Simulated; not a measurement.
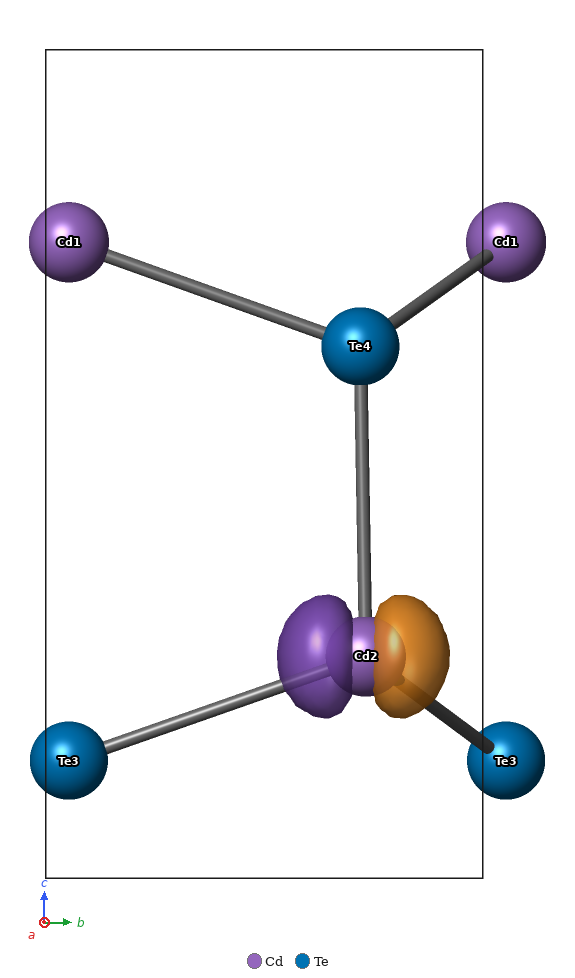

CdTe: one atom of the 4-atom cell (and its periodic copies) was moved a little. Density after less density before, orange at +0.6 and purple at −0.6 e/Å³, seen along the a axis; cell a = 4.63 Å, b = 4.63 Å, c = 7.60 Å, α = 90.00°, β = 90.00°, γ = 120.00°. The lobes lie largely inside the PAW sphere, where the density is a smoothed one.

Space group P6_3mc. This isn't the usual form at ambient conditions. The cell comes from a database of computed structures, not from a measurement.

Method: DFT PBE, scalar-relativistic, plane waves, PAW.

> Find the displaced atom and its direction.

Cd2 moved towards the orange lobe, to the right in the picture. In the run the shift was 0.05 Å along [1 2 0] in the axes of the cell drawn.

> What restoring force does the calculation give for this move?

The force on it changes by 0.19 eV/Å along the move, against it: a stiffness of about 3.7 eV/Å² for this sublattice shift.

Cost: of two timed runs behind this (inputs of 4 atoms), the shorter took 44 s of wall time and the longer 73 s, on 2 threads of Arm Neoverse N1. The hosts were shared, and the program was a development build.
